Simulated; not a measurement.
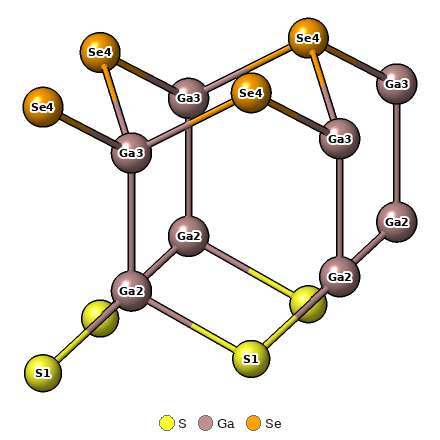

The system is a two-dimensional sheet of Ga₂SeS (4 atoms in the cell); the picture shows the reference structure. 
- The lattice constant and the thickness of a sheet are varied, nothing relaxed.
- The first coordinate is: lattice constant a of the sheet (both vectors scaled alike); the second: thickness: height of Se4 above S1, all heights scaled alike.
- The grid has 7 × 7 points.
- Points are written as (first, second).
- All energies are given in meV/atom relative to the lowest grid point.
- The calculation used an electronic-structure code, DFT PBE+D3(BJ), scalar-relativistic, plane waves, PAW. Settings: cutoff 420 eV, k-mesh 9×9×1, gaussian smearing 0.02 eV, no spin polarisation.

Its coordinates:

```
CELL_PARAMETERS angstrom
3.68100 0.00000 0.00000
-1.84050 3.18784 0.00000
0.00000 0.00000 35.41627
ATOMIC_POSITIONS crystal
S 0.66667 0.33333 0.43335
Ga 0.33333 0.66667 0.46300
Ga 0.33333 0.66667 0.53211
Se 0.66667 0.33333 0.56660
```

Range: lattice constant a of the sheet (both vectors scaled alike) from 3.497 to 3.865 Å; thickness: height of Se4 above S1, all heights scaled alike from 4.412 to 5.026 Å.

Question: Predict the map.

Answer: The lowest grid point is at (3.681 Å, 4.719 Å). It is the only kind of minimum in the scanned range. The highest grid point, (3.497 Å, 4.412 Å), lies 146 meV/atom above the lowest. Round the minimum the valley is somewhat tilted: raising the first coordinate shifts the best value of the second coordinate downwards (coupling k₁₂/√(k₁₁k₂₂) about 0.3).

| second ↓, first → | 3.497 | 3.559 | 3.620 | 3.681 | 3.743 | 3.804 | 3.865 |
| --- | --- | --- | --- | --- | --- | --- | --- |
| 5.026 | 72 | 42 | 29 | 30 | 43 | 66 | 98 |
| 4.924 | 64 | 31 | 15 | 14 | 25 | 47 | 78 |
| 4.822 | 63 | 27 | 8 | 4 | 12 | 32 | 62 |
| 4.719 | 70 | 29 | 7 | 0 | 6 | 24 | 52 |
| 4.617 | 85 | 40 | 14 | 4 | 8 | 23 | 49 |
| 4.515 | 110 | 60 | 30 | 17 | 17 | 30 | 54 |
| 4.412 | 146 | 92 | 57 | 40 | 37 | 47 | 68 |

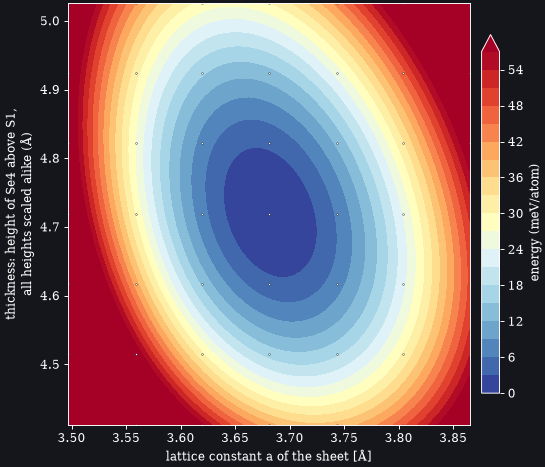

The picture shows filled contours, dots at the grid points, one colour for all values above the top of the scale. Between grid points the surface is interpolated.

The whole map (49 points run) took 21 min on 1 thread of Arm Neoverse N1 (shared host).
